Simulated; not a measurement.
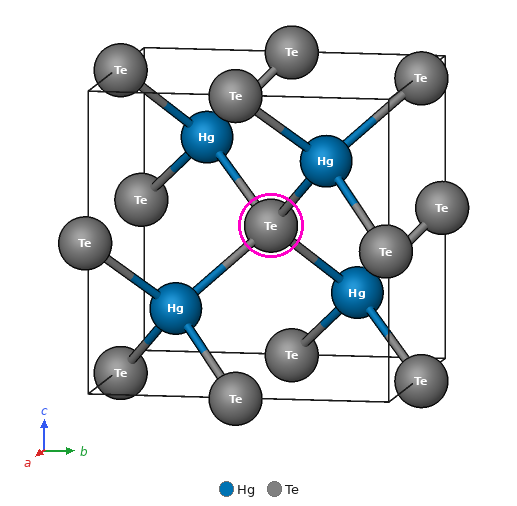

Structure drawing (ball-and-stick), viewed slightly off an axis. The drawn cell (a repeat of the simulation cell) is drawn as a box.

### What ratio of elements does the structure have?

HgTe. The cell holds 4 Hg, 4 Te, counting shared atoms by their share.

### Which atom does the ring mark, and what are its neighbours?

It is a tellurium atom, bonded to four Hg in a tetrahedral arrangement.

### What is the coordination of Hg?

Each Hg has four Te in a tetrahedral arrangement.

### What is the topology of the bonding, in broad terms?

The bonds build a three-dimensional framework.

### Identify the parent structure behind the distortion.

It is a distorted form of a face-centred cubic structure, space group F-43m (No. 216) within 0.25 Å: zinc blende (sphalerite type).

The model was built from a structure as deposited in the Crystallography Open Database. The cell was then strained or its atoms displaced on purpose. It went into a calculation with the program.

The PBEsol single point behind this (4 atoms in its input) took 32 s of wall time on 2 threads of Intel Xeon 6975P-C (Granite Rapids), with a peak memory of 1 GiB. The host was shared with other jobs. The program was a development build.
